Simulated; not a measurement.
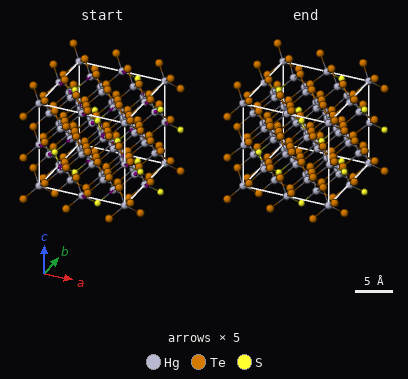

The structure of crystalline Hg8Te7S (set up in F-43m) before (left) and after (right) a relaxation, at one scale. The purple arrows give the displacements, 5 times their true length.

The picture is a ball-and-stick view of the conventional cell (4 times the calculation's cell) (origin shifted), seen from a free direction. Lengths and directions refer to the drawn axes.

Case: 1 of 8 Te sites taken by S, cell and atoms relaxed.

Theory: DFT PBEsol, scalar-relativistic, plane waves, PAW. Set-up: plane-wave cutoff 420 eV; k-point mesh 6 × 6 × 6; occupations gaussian; smearing width 0.1 eV; no spin polarisation; cell and atoms relaxed; force threshold 0.015 eV/Å; at most 60 steps.

Describe what moved and what it gained.

Answer. The run was cut off at its time limit before it had confirmed the relaxation, so the last structure need not be the relaxed one. The largest moves relative to the cell, 0.17 Å, are those of Hg atoms. By element the largest moves are Hg 0.17 Å, Te 0.03 Å. S stays in place. Cell: a = b = c 12.864 → 12.859 Å (0.0 %). Volume −0.1 %. Among the contacts that change: Hg–S 2.785 → 2.613 Å, Hg–Te 2.785 → 2.830 Å, Hg–Te 2.785 → 2.795 Å. Bond angles that change, for instance: Hg–Te–Hg 109.5° → 117.0°, Te–Hg–Te 109.5° → 105.5°, Te–Hg–S 109.5° → 113.2°. The space group stays F-43m (No. 216). Over 2 geometry steps the energy falls by 15.6 meV per atom. Largest force component: 0.4 eV/Å at the start, 0.076 eV/Å at the end. Pressure: 0.34 GPa at the start and 0.04 GPa at the end. The run took 5.7 min on 2 threads of Arm Neoverse V1, with other jobs on the host, peak memory 1.9 GiB.
